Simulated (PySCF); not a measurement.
**Charges calculation of Sn**

- system: Sn (Immm, 1 atom in the cell)
- method: Kohn-Sham DFT of a periodic cell in Gaussian orbitals, PBE0(a), DZVP-MOLOPT-HYB/GTH-HYB (UZH), no spin polarisation (PySCF 2.14.0)

The structure derives from a Materials Project entry. It belongs to a series of runs on one base structure; here: exact exchange share = 0.75.

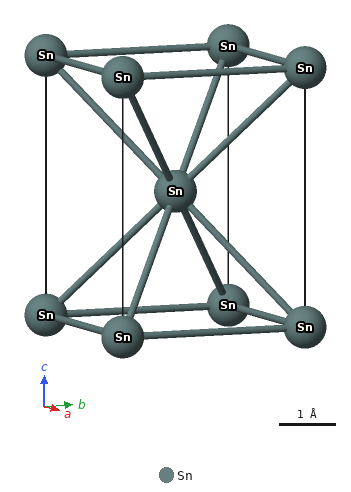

The input geometry (ball-and-stick view of the cell 2 times as large as that of the calculation, set on its symmetry axes, seen slightly off an axis). An atom can appear more than once, as a periodic image. Near neighbours in the periodic cell (some may lie outside the picture): Sn has 12 Sn at 3.41 to 3.55 Å.

Input:
```python
import json
import numpy as np
from pyscf.pbc import gto, scf, dft, df

cell = gto.Cell()
cell.a = '''
 -1.7265390000    1.7755470000    2.3383420000
  1.7265390000   -1.7755470000    2.3383420000
  1.7265390000    1.7755470000   -2.3383420000'''
cell.atom = '''
Sn   0.0000000000    0.0000000000    0.0000000000'''
cell.unit = 'A'
cell.basis = 'DZVP-MOLOPT-HYB-GTH-q4'
cell.pseudo = 'GTH-HYB-q4'
cell.ke_cutoff = 50  # hartree
cell.exp_to_discard = 0.02
cell.precision = 1e-08
cell.max_memory = 5880  # MB
cell.verbose = 4
cell.build()

res = {}
kpts = cell.make_kpts([4, 4, 4])
mf = dft.KRKS(cell, kpts, xc='0.75*HF + 0.25*GGA_X_PBE, GGA_C_PBE', exxdiv='ewald')
mf = mf.density_fit()
mf.with_df._cderi = 'cderi.h5'  # three-centre integrals saved by an earlier run on this cell, basis and mesh
mf.grids = dft.gen_grid.UniformGrids(cell)
mf = mf.smearing(sigma=0.00183747, method='fermi')  # hartree
mf.conv_tol = 1e-07
mf.max_cycle = 60

mf.kernel()
res.update(converged=bool(mf.converged), e_tot=mf.e_tot, nelec=cell.nelectron, nao=cell.nao, mesh=list(map(int, cell.mesh)), a=cell.lattice_vectors().tolist(), coords=cell.atom_coords().tolist(),
           mo_energy=[np.real(x).tolist() for x in mf.mo_energy], mo_occ=[np.real(x).tolist() for x in mf.mo_occ])
res.update(e_free=mf.e_free, e_zero=mf.e_zero)
res.update(kpts=cell.get_scaled_kpts(kpts).tolist())
res['parts'] = {k: float(np.real(v)) for k, v in mf.scf_summary.items() if np.isscalar(v)}
json.dump(res, open('results.json', 'w'))
if not mf.converged:
    raise SystemExit('SCF not converged')

print('levels (eV)')
for i, kp in enumerate(res['kpts'][:40]):
    print('k %7.4f %7.4f %7.4f  ' % tuple(kp), ' '.join('%.3f' % (x * 27.211386) for x in res['mo_energy'][i][:7]))

# Mulliken populations
dm, s = np.asarray(mf.make_rdm1()), np.asarray(mf.get_ovlp())
sites = cell.aoslice_by_atom()[:, 2:]
tot = np.einsum('kij,kji->i', dm, s).real / len(kpts)
res['mulliken'] = [cell.atom_charge(i) - tot[a0:a1].sum() for i, (a0, a1) in enumerate(sites)]
print('Mulliken charges', np.round(res['mulliken'], 5))
res['meta_lowdin'] = mf.mulliken_meta()[1].tolist()
res['done'] = True
json.dump(res, open('results.json', 'w'))
```

Run as:
```bash
OMP_NUM_THREADS=4 python -u run.py > log
```

What the program printed:
```
Discarded 0 diffused primitive functions, 0 contracted functions

PySCF version 2.14.0

[INPUT] verbose = 4
[INPUT] num. atoms = 1
[INPUT] num. electrons = 4
[INPUT] charge = 0
[INPUT] spin (= nelec alpha-beta = 2S) = 0
[INPUT] symmetry False subgroup None
[INPUT] Mole.unit = A
[INPUT] Symbol           X                Y                Z      unit          X                Y                Z       unit  Magmom
[INPUT]  1 Sn     0.000000000000   0.000000000000   0.000000000000 AA    0.000000000000   0.000000000000   0.000000000000 Bohr   0.0

nuclear repulsion = -3.99448252453532
number of shells = 3
number of NR pGTOs = 36
number of NR cGTOs = 13
basis = DZVP-MOLOPT-HYB-GTH-q4
ecp = {}
lattice vectors  a1 [-3.262685853, 3.355297551, 4.418825966]
                 a2 [3.262685853, -3.355297551, 4.418825966]
                 a3 [3.262685853, 3.355297551, -4.418825966]
dimension = 3
low_dim_ft_type = None
Cell volume = 193.497
exp_to_discard = 0.02
rcut = 31.876220693221004 (nimgs = [6 7 7])
precision = 1e-08
pseudo = GTH-HYB-q4
ke_cutoff = 50
    = [23 23 23] mesh (12167 PWs)

******** <class 'pyscf.pbc.scf.smearing.SmearingKRKS'> ********
method = SmearingKRKS
initial guess = minao
damping factor = 0
level_shift factor = 0
DIIS = <class 'pyscf.scf.diis.CDIIS'>
diis_start_cycle = 1
diis_space = 8
diis_damp = 0
SCF conv_tol = 1e-07
SCF conv_tol_grad = None
SCF max_cycles = 60
direct_scf = True
direct_scf_tol = 1e-13

******** PBC SCF flags ********
N kpts = 64
Exchange divergence treatment (exxdiv) = ewald
    madelung (= occupied orbital energy shift) = 0.1248275788917293
    Total energy shift due to Ewald probe charge = -1/2 * Nelec*madelung = -0.249655157783
Smearing method = fermi
DF object = <pyscf.pbc.df.df.GDF object>
XC functionals = 0.75*HF + 0.25*GGA_X_PBE, GGA_C_PBE
small_rho_cutoff = 0
Uniform grid, mesh = [23 23 23]
Set gradient conv threshold to 0.000316228

******** <class 'pyscf.pbc.df.rsdf_builder._RSNucBuilder'> ********
mesh = [9 9 9] (729 PWs)
ke_cutoff = 7.623309615151087
omega = 0.3517183476625682
exclude_d_aux = False
exclude_dd_block = True
j2c_eig_always = False
has_long_range = True
nelec by numeric integration = 4.000000000000012
init E= -3.62768074371741
    sigma = 0.00183747  Optimized mu = 0.255902546391  entropy = 0.254601880489
nelec by numeric integration = 4.000000000000015
    Total E(T) = -3.47438747061146  Free energy = -3.4748552939288  E0 = -3.47462138227013
cycle= 1 E= -3.47438747061146  delta_E= 0.153  |g|= 0.109  |ddm|= 15.8
    sigma = 0.00183747  Optimized mu = 0.21818880534  entropy = 0.173501444082
nelec by numeric integration = 4.000000000000022
    Total E(T) = -3.47616185135294  Free energy = -3.47648065505139  E0 = -3.47632125320217
cycle= 2 E= -3.47616185135294  delta_E= -0.00177  |g|= 0.0211  |ddm|=    2
    sigma = 0.00183747  Optimized mu = 0.236141923615  entropy = 0.165390809703
nelec by numeric integration = 4.000000000000023
    Total E(T) = -3.47627889116817  Free energy = -3.47658279181928  E0 = -3.47643084149372
cycle= 3 E= -3.47627889116817  delta_E= -0.000117  |g|= 0.00447  |ddm|= 0.203
    sigma = 0.00183747  Optimized mu = 0.234499240616  entropy = 0.165390808378
nelec by numeric integration = 4.000000000000002
    Total E(T) = -3.47628207281499  Free energy = -3.47658597346366  E0 = -3.47643402313932
cycle= 4 E= -3.47628207281499  delta_E= -3.18e-06  |g|= 0.000839  |ddm|= 0.075
    sigma = 0.00183747  Optimized mu = 0.234827823654  entropy = 0.165390494945
nelec by numeric integration = 3.9999999999999964
    Total E(T) = -3.47628223271433  Free energy = -3.47658613278707  E0 = -3.4764341827507
cycle= 5 E= -3.47628223271433  delta_E= -1.6e-07  |g|= 0.000162  |ddm|= 0.0231
    sigma = 0.00183747  Optimized mu = 0.234745539335  entropy = 0.16531371865
nelec by numeric integration = 3.9999999999999982
    Total E(T) = -3.47628388164923  Free energy = -3.47658764064784  E0 = -3.47643576114854
cycle= 6 E= -3.47628388164923  delta_E= -1.65e-06  |g|= 0.000391  |ddm|= 0.076
    sigma = 0.00183747  Optimized mu = 0.234745490492  entropy = 0.165363178276
nelec by numeric integration = 3.9999999999999987
    Total E(T) = -3.47628282351055  Free energy = -3.47658667338974  E0 = -3.47643474845015
cycle= 7 E= -3.47628282351055  delta_E= 1.06e-06  |g|= 0.000238  |ddm|= 0.0325
    sigma = 0.00183747  Optimized mu = 0.234756411765  entropy = 0.165386531499
nelec by numeric integration = 3.9999999999999982
    Total E(T) = -3.47628232587494  Free energy = -3.47658621866497  E0 = -3.47643427226996
cycle= 8 E= -3.47628232587494  delta_E= 4.98e-07  |g|= 0.000124  |ddm|= 0.0498
    sigma = 0.00183747  Optimized mu = 0.234756485538  entropy = 0.165389168238
nelec by numeric integration = 3.9999999999999982
    Total E(T) = -3.47628226905156  Free energy = -3.47658616668653  E0 = -3.47643421786905
cycle= 9 E= -3.47628226905156  delta_E= 5.68e-08  |g|= 7.8e-05  |ddm|= 0.00727
    sigma = 0.00183747  Optimized mu = 0.234753924339  entropy = 0.165163521496
nelec by numeric integration = 3.9999999999999982
    Total E(T) = -3.47628715182363  Free energy = -3.47659063483948  E0 = -3.47643889333156
Extra cycle  E= -3.47628715182363  delta_E= -4.88e-06  |g|= 0.00089  |ddm|= 0.128
converged SCF energy = -3.47628715182363
levels (eV)
k  0.0000  0.0000  0.0000   -10.044 16.824 17.036 17.452 21.416 22.233 22.432
k -0.0000 -0.0000  0.2500   -7.933 11.158 12.528 12.914 17.592 19.493 28.532
k -0.0000 -0.0000  0.5000   -2.016 0.055 10.243 10.729 15.003 15.128 33.968
k -0.0000 -0.0000  0.7500   -7.933 11.158 12.528 12.914 17.592 19.493 28.532
k -0.0000  0.2500 -0.0000   -8.379 8.748 14.943 15.795 21.796 22.120 24.005
k -0.0000  0.2500  0.2500   -4.049 1.696 8.115 12.026 17.264 23.608 26.971
k -0.0000  0.2500  0.5000   -4.292 1.676 8.270 12.186 17.332 24.043 27.431
k -0.0000  0.2500  0.7500   -8.449 8.253 15.576 15.930 22.192 22.677 23.562
k -0.0000  0.5000 -0.0000   -4.109 -1.396 14.081 15.228 19.965 20.130 22.331
k  0.0000  0.5000  0.2500   -5.588 3.716 6.418 14.550 20.575 24.941 25.988
k -0.0000  0.5000  0.5000   -4.475 -1.521 14.625 15.578 20.659 20.737 22.181
k  0.0000  0.5000  0.7500   -5.588 3.716 6.418 14.550 20.575 24.941 25.988
k -0.0000  0.7500 -0.0000   -8.379 8.748 14.943 15.795 21.796 22.120 24.005
k -0.0000  0.7500  0.2500   -8.449 8.253 15.576 15.930 22.192 22.677 23.562
k  0.0000  0.7500  0.5000   -4.292 1.676 8.270 12.186 17.332 24.043 27.431
k -0.0000  0.7500  0.7500   -4.049 1.696 8.115 12.026 17.264 23.608 26.971
k  0.2500 -0.0000  0.0000   -8.449 8.253 15.576 15.930 22.192 22.677 23.562
k  0.2500 -0.0000  0.2500   -4.292 1.676 8.270 12.186 17.332 24.043 27.431
k  0.2500 -0.0000  0.5000   -4.049 1.696 8.115 12.026 17.264 23.608 26.971
k  0.2500 -0.0000  0.7500   -8.379 8.749 14.943 15.795 21.796 22.120 24.005
k  0.2500  0.2500  0.0000   -5.587 3.716 6.406 14.550 20.575 24.941 25.988
k  0.2500  0.2500  0.2500   -1.419 2.528 2.823 4.272 23.437 25.757 25.971
k  0.2500  0.2500  0.5000   -5.587 3.716 6.414 14.550 20.575 24.941 25.988
k  0.2500  0.2500  0.7500   -7.704 11.632 11.655 12.482 17.197 19.924 28.767
k  0.2500  0.5000 -0.0000   -4.049 1.696 8.115 12.027 17.264 23.608 26.971
k  0.2500  0.5000  0.2500   -4.292 1.676 8.270 12.186 17.332 24.043 27.431
k  0.2500  0.5000  0.5000   -3.813 1.120 9.321 11.645 16.759 22.142 26.803
k  0.2500  0.5000  0.7500   -3.687 1.569 9.157 10.869 16.156 23.281 26.406
k  0.2500  0.7500 -0.0000   -7.933 11.158 12.528 12.914 17.592 19.493 28.532
k  0.2500  0.7500  0.2500   -5.947 4.607 7.570 13.983 19.606 25.690 26.889
k  0.2500  0.7500  0.5000   -1.127 2.399 3.118 4.748 21.489 23.982 24.556
k  0.2500  0.7500  0.7500   -5.661 4.583 7.816 13.427 19.217 24.880 26.195
k  0.5000 -0.0000  0.0000   -4.475 -1.521 14.625 15.578 20.659 20.737 22.181
k  0.5000 -0.0000  0.2500   -5.587 3.716 6.416 14.550 20.575 24.941 25.988
k  0.5000 -0.0000  0.5000   -4.109 -1.396 14.081 15.228 19.965 20.130 22.331
k  0.5000 -0.0000  0.7500   -5.587 3.716 6.416 14.550 20.575 24.941 25.988
k  0.5000  0.2500  0.0000   -4.292 1.676 8.270 12.186 17.332 24.043 27.431
k  0.5000  0.2500  0.2500   -4.049 1.696 8.115 12.026 17.264 23.608 26.971
k  0.5000  0.2500  0.5000   -3.687 1.569 9.157 10.869 16.156 23.281 26.406
k  0.5000  0.2500  0.7500   -3.813 1.120 9.321 11.645 16.759 22.142 26.803
Mulliken charges [-0.]
 ** Mulliken pop on meta-lowdin orthogonal AOs **
 ** Mulliken pop  **
pop of  0 Sn 5s           1.57232
pop of  0 Sn 6s           0.00364
pop of  0 Sn 5px          0.47558
pop of  0 Sn 5py          0.47596
pop of  0 Sn 5pz          0.47427
pop of  0 Sn 6px          0.27954
pop of  0 Sn 6py          0.27874
pop of  0 Sn 6pz          0.27114
pop of  0 Sn 5dxy         0.04462
pop of  0 Sn 5dyz         0.02847
pop of  0 Sn 5dz^2        0.02905
pop of  0 Sn 5dxz         0.03787
pop of  0 Sn 5dx2-y2      0.02880
 ** Mulliken atomic charges  **
charge of    0Sn =     -0.00000
```

Key numbers:

```json
{"quantity": "outcome", "value": "converged"}
{"quantity": "space group (tolerance 0.01 Å)", "value": "Immm (71)"}
{"quantity": "electrons treated", "value": "4"}
{"quantity": "free energy", "value": "−94.6029 eV"}
{"quantity": "total energy", "value": "−94.5946 eV"}
{"quantity": "Fermi energy", "value": "6.388 eV"}
{"quantity": "gap on the k-point mesh", "value": "none (metallic)"}
{"quantity": "hardware", "value": "4 threads of Intel Xeon @ 2.70GHz, 189 GiB of memory available, shared host"}
{"quantity": "wall time", "value": "5.5 min (CPU time 23 min)"}
{"quantity": "peak memory", "value": "0.76 GiB"}
```

Notes:

Points of doubt noted for this run: coarse mesh; mesh coarse for exact exchange. The k-point mesh may be coarse for a cell of this size, so the results may not be converged.
